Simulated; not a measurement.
# Geometry relaxation, with input and output: Sn$_{8}$O$_{15}$ (charge +2) (part 1 of 2)

System: Sn$_{8}$O$_{15}$ (defect cell, 23 atoms in the cell, total charge +2).
Method: DFT PBE, scalar-relativistic, plane waves, PAW, no spin polarisation.

The structure derives from a Materials Project entry. It belongs to a series of runs on one base structure; here: O vacancy (site g), charge +2, atoms relaxed at the host's cell.

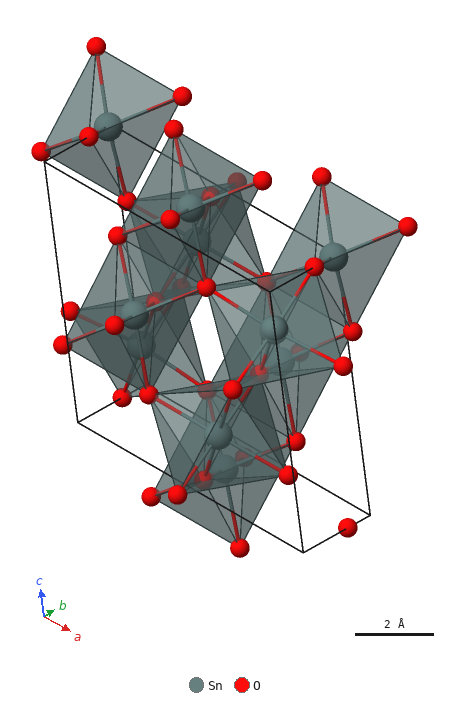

**Figure 1.** The starting structure (polyhedral view of the cell of the calculation, seen slightly off an axis; polyhedra are completed across the faces of the cell). An atom can appear more than once, as a periodic image.

## Summary

- outcome: converged
- electrons treated: 200
- free energy: −56723.0385 eV
- Fermi energy: 8.489 eV
- gap on the k-point mesh: 0.26 eV
- final volume: 301.85 Å³
- largest force (length of the vector) at the end: 0.006 eV/Å
- hardware: 4 threads of INTEL XEON PLATINUM @ 2.10GHz (Emerald Rapids), 24 GiB of memory available, shared host
- wall time: 48 s (CPU time 3.1 min)
- peak memory: 1.3 GiB

## Remarks

The cell is charged and computed with a neutralising background, so its energy and pressure depend on the cell and aren't those of a real crystal.

## Input file
```yaml
crystal:
  lattice:
    - [4.8265176369, -4.8283676022, 0.0]
    - [4.8265176369, 4.8283676022, 0.0]
    - [-4.8265176369, 0.0, 6.4763333159]
  atoms:
    - { symbol: Sn, position: [0.1304701468, 0.6425648257, 0.2681974956] }
    - { symbol: Sn, position: [0.3776253544, 0.8833361577, 0.7560128632] }
    - { symbol: Sn, position: [0.6213406617, 0.1269180259, 0.2433688881] }
    - { symbol: Sn, position: [0.8686274162, 0.3729398933, 0.7354301721] }
    - { symbol: Sn, position: [-0.003524183, -0.0366858562, -0.0061976376] }
    - { symbol: Sn, position: [0.2497346785, 0.2539934739, 0.5001865763] }
    - { symbol: Sn, position: [0.499490946, 0.5026526554, -0.0003018479] }
    - { symbol: Sn, position: [0.7492063628, 0.7534172659, 0.4991740338] }
    - { symbol: O, position: [0.254207453, 0.562662262, 0.5093734065] }
    - { symbol: O, position: [0.4994169512, 0.8073321024, -0.0003372696] }
    - { symbol: O, position: [0.7445416272, 0.052873712, 0.4899455317] }
    - { symbol: O, position: [0.4271415476, 0.6194430387, 0.2481801055] }
    - { symbol: O, position: [0.68642296, 0.8859743158, 0.7551319227] }
    - { symbol: O, position: [0.9310046194, 0.1306315589, 0.2442061603] }
    - { symbol: O, position: [0.1787207367, 0.3708965843, 0.7512439861] }
    - { symbol: O, position: [0.8202416345, 0.6195685364, 0.2481644009] }
    - { symbol: O, position: [0.0679799621, 0.8860651382, 0.755161499] }
    - { symbol: O, position: [0.3125204011, 0.1306863798, 0.2442332752] }
    - { symbol: O, position: [0.5717345637, 0.3710171531, 0.7511749455] }
    - { symbol: O, position: [-0.0006029152, 0.667088473, -0.0002744433] }
    - { symbol: O, position: [0.2523842113, 0.9515728748, 0.5054462967] }
    - { symbol: O, position: [0.4995787116, 0.1981473923, -0.0002665605] }
    - { symbol: O, position: [0.7466496599, 0.4457320947, 0.4939263651] }
  host:
    lattice:
      - [4.8265176369, 0.0, 0.0]
      - [0.0, 4.8283676022, 0.0]
      - [0.0, 0.0, 3.238166658]
    atoms:
      - { symbol: Sn, position: [0.5, 0.5, 0.5] }
      - { symbol: Sn, position: [0.0, 0.0, 0.0] }
      - { symbol: O, position: [0.3064962475, 0.3066616297, 0.0] }
      - { symbol: O, position: [0.8064962475, 0.1933383703, 0.5] }
      - { symbol: O, position: [0.1935037525, 0.8066616297, 0.5] }
      - { symbol: O, position: [0.6935037525, 0.6933383703, 0.0] }
total_charge: 2
basis:
  ecutwfc: 420
  xc_grid: 2
kpoints:
  mp_grid: { grid: [3, 3, 3], shift: [0.0, 0.0, 0.0] }
hamiltonian:
  xc: pbe
scf:
  occupations: { method: gaussian, width: 0.01 }
output:
  forces: true
  stress: false
  eigenvalues: true
  charged_corrections:
    defect_position: [0.99991731, 0.30657894, 0.0]
    epsilon: [[14.0283, 0.0, 0.0], [0.0, 14.0284, 0.0], [0.0, 0.0, 10.8953]]
  write_density: true
  write_potential: true
  elf: true
  volumetric_format: npy
relax:
  adjacent_minimum: "off"
  f_tol: 0.025
  max_steps: 45
```

Launched with:
```bash
dft run input.yaml --threads 4 --pin off --max-ram 10240MiB --backend cpu --events-out ev --progress --plain --runs-dir out
```

## Output
```
Engine: dft, x86_64-unknown-linux-gnu
Pseudopotentials: kind: paw
Pseudopotential: Sn, paw, valence charge 14, recommended cutoff 420 eV (normal), Sn.paw
Pseudopotential: O, paw, valence charge 6, recommended cutoff 420 eV (normal), O.paw
Functional definition: PBE
  parameter kappa = 0.804
  parameter beta = 0.06672455060314922
  exchange = pbe_x(kappa = kappa, mu = beta*pi^2/3)
  correlation = pbe_c(beta = beta)
Crystal: 23 atoms, lattice volume = 301.852 Å³
Basis set: ecut = 420 eV, 5921 PW (Γ), exchange–correlation on 96×96×108 points (8 copies of the dense FFT grid, shifted against one another)
Bands: 123, of which v1, the nominal top of the filled ones, is band 100 counted from 1 (99 counted from 0)
Symmetry: 1 space group operations
Space group: P1 (ITA 1), of the structure as read, at distance tolerance 6.7e-5 Å
k-points: 14 of 27 (time reversal used)
Non-local potential: Sn, projectors of the file, l = 0: 2, l = 1: 2, l = 2: 2, l = 3: 2
Non-local potential: O, projectors of the file, l = 0: 2, l = 1: 2, l = 2: 1
PAW form: soft (Blöchl's): semilocal exchange-correlation on the pseudo side does not see the compensation charge
PAW one-centre angular grid: Sn, 590 points (default); XC on 64 Gauss nodes
PAW one-centre angular grid: O, 110 points (default); XC on 64 Gauss nodes
Initial density: superposition of atomic densities (neutral atoms scaled as one to the charged cell's electrons: chi_scale 0, normalization atom), corrected by the library's trained network
Initial wavefunctions: pseudopotential atomic-orbital guess
Functional: x = pbe(κ = 0.804, μ = 0.2195149727645171), c = pbe(β = 0.06672455060314922)
SCF iter   1: F=—  HF=-56723.693317 eV  |F-HF|=—  |Δ(HF+E_count)|=         —  Δρ=2.49e-2  dr2=2.16e0  ethr=1.77e-3  ⟨swp⟩=5.9  Hψ=6738  notcnv=0  defer=34
preconditioner: auto → Resta (q_TF=auto, 2.547 Å⁻¹)  ε∞=3.5  [insulator: Δε(μ)=0.248 eV  Ē_g=19.252 eV  σ=0.010 eV  W_gap=1.00  n_scr=84 (ndim 8)  ℏωp=30.2 eV  f_vac=0.038  D(μ)=0.00/eV (n_scr^D=0)  ε∞_Penn≈3.5]
SCF iter   2: F=—  HF=-56722.976995 eV  |F-HF|=—  |Δ(HF+E_count)|=   7.16e-1  Δρ=9.67e-3  dr2=4.39e-1  ethr=1.08e-3  ⟨swp⟩=3.3  Hψ=3486  notcnv=0  defer=228
SCF iter   3: F=—  HF=-56722.808713 eV  |F-HF|=—  |Δ(HF+E_count)|=   1.68e-1  Δρ=4.14e-3  dr2=7.51e-2  ethr=2.19e-4  ⟨swp⟩=3.0  Hψ=3397  notcnv=0  defer=228
SCF iter   4: F=—  HF=-56722.794605 eV  |F-HF|=—  |Δ(HF+E_count)|=   1.41e-2  Δρ=2.44e-3  dr2=1.90e-2  ethr=3.75e-5  ⟨swp⟩=2.6  Hψ=2295  notcnv=0  defer=228
SCF iter   5: F=—  HF=-56722.793125 eV  |F-HF|=—  |Δ(HF+E_count)|=   1.48e-3  Δρ=9.41e-4  dr2=2.72e-3  ethr=9.48e-6  ⟨swp⟩=2.4  Hψ=2353  notcnv=0  defer=228
SCF iter   6: F=—  HF=-56722.793725 eV  |F-HF|=—  |Δ(HF+E_count)|=   6.00e-4  Δρ=4.58e-4  dr2=7.63e-4  ethr=1.36e-6  ⟨swp⟩=2.0  Hψ=2563  notcnv=0  defer=228
SCF iter   7: F=—  HF=-56722.793962 eV  |F-HF|=—  |Δ(HF+E_count)|=   2.36e-4  Δρ=1.68e-4  dr2=1.06e-4  ethr=3.81e-7  ⟨swp⟩=2.0  Hψ=2233  notcnv=0  defer=228
SCF iter   8: F=—  HF=-56722.794074 eV  |F-HF|=—  |Δ(HF+E_count)|=   1.13e-4  Δρ=1.88e-4  dr2=9.32e-5  ethr=5.32e-8  ⟨swp⟩=2.1  Hψ=2404  notcnv=0  defer=228
SCF iter   9: F=-56722.794067 eV  HF=-56722.794066 eV  |F-HF|=1.16e-6  |Δ(HF+E_count)|=   8.02e-6  Δρ=2.86e-5  dr2=2.28e-6  ethr=7.81e-9  ⟨swp⟩=18.9  Hψ=16474  notcnv=0
SCF 1 converged in 9 iterations: F = -56722.794067 eV  dr2 = 2.28e-6
  greatest PAW one-centre occupation: 0.996 electrons in one spin orbital (limit 2), on the Sn atom at site 1 (counted from 0), in its partial waves of l = 2
relax step   1: F+E_penalty+E_count = -56722.79406741 eV  Δ(F+E_penalty+E_count) = +0.000e0 eV  max|allowed force component| = 1.850e0 eV/Å  Δτ_max = 0.0000 Å  (9 SCF iters, dr2 threshold 1.56e-5 eV, accepted)
Initial density: handed on by an earlier stage of this run
Initial wavefunctions: those handed on with the density
iter 1 solved again at ethr=2.17e-4 eV; its pass at ethr=3.10e-3 eV (dr2=4.33e-1 eV) is discarded
SCF iter   1: F=—  HF=-56723.187374 eV  |F-HF|=—  |Δ(HF+E_count)|=         —  Δρ=1.63e-2  dr2=4.42e-1  ethr=2.17e-4  ⟨swp⟩=1.4  Hψ=6098  notcnv=0  defer=205
preconditioner: auto → Resta (q_TF=auto, 2.547 Å⁻¹)  ε∞=3.5  [insulator: Δε(μ)=0.309 eV  Ē_g=18.967 eV  σ=0.010 eV  W_gap=1.00  n_scr=84 (ndim 8)  ℏωp=30.2 eV  f_vac=0.068  D(μ)=0.00/eV (n_scr^D=0)  ε∞_Penn≈3.5]
SCF iter   2: F=—  HF=-56723.028018 eV  |F-HF|=—  |Δ(HF+E_count)|=   1.59e-1  Δρ=6.71e-3  dr2=6.21e-2  ethr=2.17e-4  ⟨swp⟩=2.9  Hψ=3111  notcnv=0  defer=205
SCF iter   3: F=—  HF=-56723.009056 eV  |F-HF|=—  |Δ(HF+E_count)|=   1.90e-2  Δρ=1.79e-3  dr2=6.65e-3  ethr=3.10e-5  ⟨swp⟩=3.0  Hψ=3066  notcnv=0  defer=209
SCF iter   4: F=—  HF=-56723.009054 eV  |F-HF|=—  |Δ(HF+E_count)|=   2.10e-6  Δρ=8.82e-4  dr2=2.32e-3  ethr=3.32e-6  ⟨swp⟩=2.0  Hψ=3169  notcnv=0  defer=209
SCF iter   5: F=—  HF=-56723.008861 eV  |F-HF|=—  |Δ(HF+E_count)|=   1.93e-4  Δρ=2.65e-4  dr2=2.40e-4  ethr=1.16e-6  ⟨swp⟩=2.0  Hψ=2243  notcnv=0  defer=209
SCF iter   6: F=—  HF=-56723.008873 eV  |F-HF|=—  |Δ(HF+E_count)|=   1.24e-5  Δρ=1.34e-4  dr2=5.33e-5  ethr=5.00e-8  ⟨swp⟩=19.1  Hψ=17928  notcnv=0
SCF iter   7: F=-56723.008883 eV  HF=-56723.008878 eV  |F-HF|=4.96e-6  |Δ(HF+E_count)|=   4.49e-6  Δρ=4.33e-5  dr2=6.22e-6  ethr=2.66e-8  ⟨swp⟩=13.1  Hψ=16259  notcnv=0
SCF 2 converged in 7 iterations: F = -56723.008883 eV  dr2 = 6.22e-6
  greatest PAW one-centre occupation: 0.996 electrons in one spin orbital (limit 2), on the Sn atom at site 2 (counted from 0), in its partial waves of l = 2
relax step   2: F+E_penalty+E_count = -56723.00888277 eV  Δ(F+E_penalty+E_count) = -2.148e-1 eV  max|allowed force component| = 3.398e-1 eV/Å  Δτ_max = 0.1237 Å  (7 SCF iters, dr2 threshold 1.00e-4 eV, accepted)
SCF iter   1: F=—  HF=-56723.045365 eV  |F-HF|=—  |Δ(HF+E_count)|=         —  Δρ=3.89e-3  dr2=2.04e-2  ethr=1.89e-4  ⟨swp⟩=3.3  Hψ=3205  notcnv=0  defer=209
preconditioner: auto → Resta (q_TF=auto, 2.547 Å⁻¹)  ε∞=3.5  [insulator: Δε(μ)=0.255 eV  Ē_g=18.943 eV  σ=0.010 eV  W_gap=1.00  n_scr=84 (ndim 8)  ℏωp=30.2 eV  f_vac=0.067  D(μ)=0.00/eV (n_scr^D=0)  ε∞_Penn≈3.5]
SCF iter   2: F=—  HF=-56723.039287 eV  |F-HF|=—  |Δ(HF+E_count)|=   6.08e-3  Δρ=1.82e-3  dr2=4.43e-3  ethr=1.02e-5  ⟨swp⟩=2.6  Hψ=3516  notcnv=0  defer=209
SCF iter   3: F=—  HF=-56723.038150 eV  |F-HF|=—  |Δ(HF+E_count)|=   1.14e-3  Δρ=5.22e-4  dr2=6.69e-4  ethr=2.21e-6  ⟨swp⟩=2.0  Hψ=3026  notcnv=0  defer=209
SCF iter   4: F=—  HF=-56723.038075 eV  |F-HF|=—  |Δ(HF+E_count)|=   7.51e-5  Δρ=2.19e-4  dr2=1.48e-4  ethr=3.34e-7  ⟨swp⟩=2.0  Hψ=2392  notcnv=0  defer=209
SCF iter   5: F=—  HF=-56723.038062 eV  |F-HF|=—  |Δ(HF+E_count)|=   1.29e-5  Δρ=8.08e-5  dr2=2.21e-5  ethr=7.41e-8  ⟨swp⟩=2.0  Hψ=1990  notcnv=0  defer=209
SCF iter   6: F=-56723.038059 eV  HF=-56723.038062 eV  |F-HF|=3.50e-6  |Δ(HF+E_count)|=   9.14e-8  Δρ=4.58e-5  dr2=6.04e-6  ethr=3.61e-9  ⟨swp⟩=19.8  Hψ=17553  notcnv=0
SCF 3 converged in 6 iterations: F = -56723.038059 eV  dr2 = 6.04e-6
relax step   3: F+E_penalty+E_count = -56723.03805876 eV  Δ(F+E_penalty+E_count) = -2.918e-2 eV  max|allowed force component| = 7.000e-2 eV/Å  Δτ_max = 0.0361 Å  (6 SCF iters, dr2 threshold 7.21e-6 eV, accepted)
SCF iter   1: F=—  HF=-56723.038729 eV  |F-HF|=—  |Δ(HF+E_count)|=         —  Δρ=4.38e-4  dr2=3.25e-4  ethr=1.31e-6  ⟨swp⟩=3.0  Hψ=3705  notcnv=0  defer=209
preconditioner: auto → Resta (q_TF=auto, 2.547 Å⁻¹)  ε∞=3.5  [insulator: Δε(μ)=0.265 eV  Ē_g=18.943 eV  σ=0.010 eV  W_gap=1.00  n_scr=84 (ndim 8)  ℏωp=30.2 eV  f_vac=0.067  D(μ)=0.00/eV (n_scr^D=0)  ε∞_Penn≈3.5]
SCF iter   2: F=—  HF=-56723.038637 eV  |F-HF|=—  |Δ(HF+E_count)|=   9.22e-5  Δρ=1.98e-4  dr2=5.90e-5  ethr=1.63e-7  ⟨swp⟩=2.0  Hψ=2436  notcnv=0  defer=209
SCF iter   3: F=—  HF=-56723.038527 eV  |F-HF|=—  |Δ(HF+E_count)|=   1.09e-4  Δρ=7.18e-5  dr2=1.25e-5  ethr=2.95e-8  ⟨swp⟩=2.0  Hψ=2913  notcnv=0  defer=209
SCF iter   4: F=—  HF=-56723.038526 eV  |F-HF|=—  |Δ(HF+E_count)|=   1.55e-6  Δρ=2.79e-5  dr2=2.15e-6  ethr=6.23e-9  ⟨swp⟩=2.0  Hψ=2249  notcnv=0  defer=209
SCF iter   5: F=—  HF=-56723.038526 eV  |F-HF|=—  |Δ(HF+E_count)|=   1.19e-7  Δρ=1.07e-5  dr2=3.52e-7  ethr=1.07e-9  ⟨swp⟩=2.0  Hψ=2079  notcnv=0  defer=209
SCF iter   6: F=-56723.038526 eV  HF=-56723.038526 eV  |F-HF|=1.11e-8  |Δ(HF+E_count)|=   1.75e-8  Δρ=4.05e-6  dr2=4.85e-8  ethr=5.00e-11  ⟨swp⟩=15.1  Hψ=12489  notcnv=0
SCF 4 converged in 6 iterations: F = -56723.038526 eV  dr2 = 4.85e-8
relax step   4: F+E_penalty+E_count = -56723.03852579 eV  Δ(F+E_penalty+E_count) = -4.670e-4 eV  max|allowed force component| = 4.665e-3 eV/Å  Δτ_max = 0.0025 Å  (6 SCF iters, accepted)
```

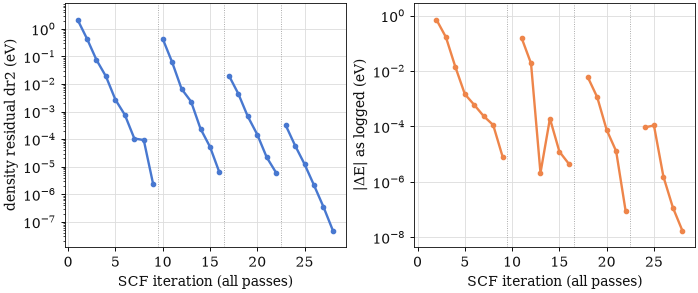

**Figure 2.** Convergence of the self-consistent field: density residual dr2 and size of the energy change against the SCF iteration. The dotted lines part the SCF passes of the relaxation: geometry steps, rejected trials and re-solves on a re-selected basis. The passes take 9, 7, 6 and 6 iterations.

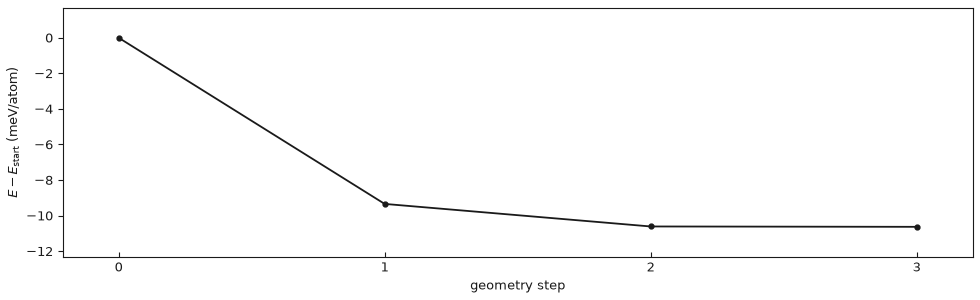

**Figure 3.** Progress of the relaxation, step by step (the first geometry is step 0 here and step 1 in the log).

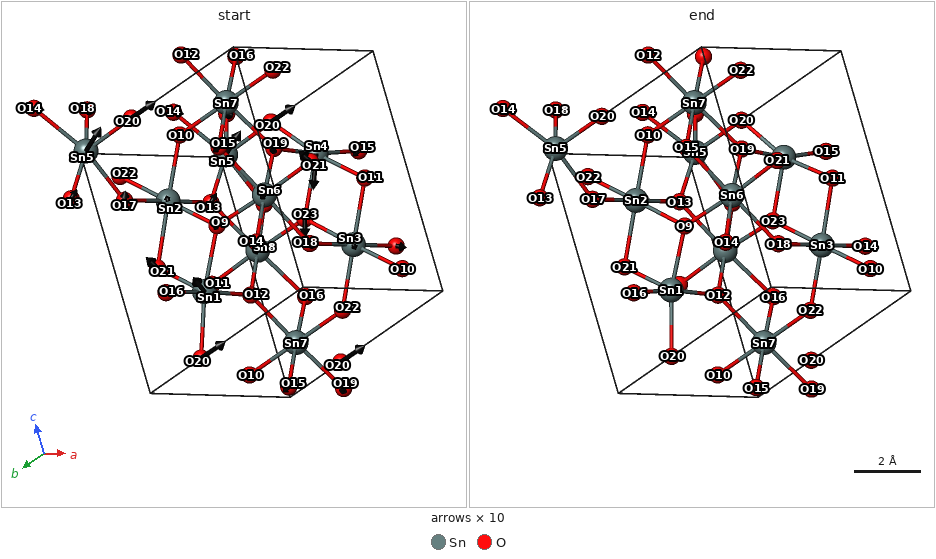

**Figure 4.** Before (left) and after (right) the relaxation, at one scale (ball-and-stick view of the cell of the calculation, with bonded neighbours outside it, seen at an oblique angle). The black arrows give the displacements, magnified 10 times. The energy falls by 10.6 meV per atom in 3 geometry steps. The largest force component goes from 1.9 to 0.0047 eV/Å. The largest moves, 0.11 Å, are those of Sn4 and O20. By element the largest moves are Sn 0.11 Å, O 0.11 Å. The lattice vectors keep their values. Among the contacts that change: Sn4–O23 2.048 → 1.994 Å, Sn1–O9 2.077 → 2.032 Å, Sn5–O14 2.099 → 2.057 Å, Sn1–O12 2.100 → 2.071 Å. Among the angles that change: Sn1–O20–Sn4 115.2° → 125.1°, O11–Sn4–O20 172.6° → 164.5°, O9–Sn1–O20 170.6° → 164.5°. (Atoms are counted from 1 in the order of the input.)

```
SCF converged after 6 iterations
Free energy (F): -56723.038526 eV
Harris-Foulkes:  -56723.038526 eV  (|F-HF|=1.11e-8)
Internal energy: -56723.038526 eV  (E = F + TS)
E sigma→0 (E₀):  -56723.038526 eV
Fermi energy:    8.488508 eV
--- Per-component energies (eV) ---
  E_band       = -694.082587
  E_kinetic    = 4107.278847
  E_local      = -12256.361984  (includes V_loc(G=0)·N_el)
  E_nonlocal   = 483.557474
  E_hartree    = 6307.226262
  E_xc         = -4120.029471
  E_vxc        = -2127.252500  (∫ρ·V_xc dr)
  E_paw        = -35550.333986  (= ΣΔE_a)
  E_vpaw       = -3515.790467  (= ΣTr[D̂ρ^β])
  E_aug_tail   = 0.036613  (compensation charges beyond the density's cutoff)
  E_ewald      = -15694.412280
  E_smearing   = -0.000000  (= −TS)
  E_closure    = -0.000000  (closes the sum)
  E_deformation_potential = 33.204494  (in the stress; not in F)
  Σ components = -56723.038526   (vs F -56723.038526, Δ=0.00e0)
--- Forces (eV/Å), atoms counted from 1 ---
  atom   1  Sn     0.00041135    -0.00057279     0.00405299
  atom   2  Sn     0.00103687     0.00129284     0.00211651
  atom   3  Sn     0.00106698     0.00030918    -0.00177217
  atom   4  Sn     0.00037967    -0.00005957    -0.00337283
  atom   5  Sn     0.00421751     0.00466546    -0.00019178
  atom   6  Sn    -0.00126553    -0.00038597    -0.00306135
  atom   7  Sn    -0.00055706    -0.00063467    -0.00048970
  atom   8  Sn    -0.00007163    -0.00117234     0.00349447
  atom   9  O      0.00009871     0.00008968    -0.00081655
  atom  10  O     -0.00072696    -0.00066095    -0.00017310
  atom  11  O     -0.00018707    -0.00021057     0.00025891
  atom  12  O     -0.00233953     0.00361701    -0.00177833
  atom  13  O     -0.00190127    -0.00068819     0.00054456
  atom  14  O     -0.00202869    -0.00028907    -0.00002235
  atom  15  O     -0.00181472     0.00319479     0.00143873
  atom  16  O      0.00303973    -0.00212180    -0.00160998
  atom  17  O     -0.00074010    -0.00227458     0.00009876
  atom  18  O     -0.00056136    -0.00201441    -0.00018004
  atom  19  O      0.00297702    -0.00175224     0.00169943
  atom  20  O      0.00090933     0.00104787     0.00005779
  atom  21  O      0.00019364     0.00047207    -0.00190409
  atom  22  O     -0.00269001    -0.00251488    -0.00012669
  atom  23  O      0.00052277     0.00067769     0.00174912
  max |Σ_I F_I| component: 3.04e-5 eV/Å
--- Charged-cell corrections in eV (Makov–Payne, q = +2.000 e, ε = [14.028, 14.028, 10.895]) ---
  F (periodic)     = -56723.038526  (uncorrected; the corrections below are reported, never added to it)
  E_corr1          = +0.949215  (monopole, q²α_M/2ε̄L, of the cell on which ε is isotropic)
  F Makov-Payne    = -56722.089311  (F + E_corr1; no measured alignment; for a localised charge, not one spread in a band: unchecked)
  no potential alignment in this run, which stands beside a crystal: run the host's input off dft write-host-input, and read the two finished runs by dft place-levels (neither reads a slab, a wire or a sheet, whose cell leaves a vacuum)
--- Band table (eV; the first three rows and the last of 14) ---
```
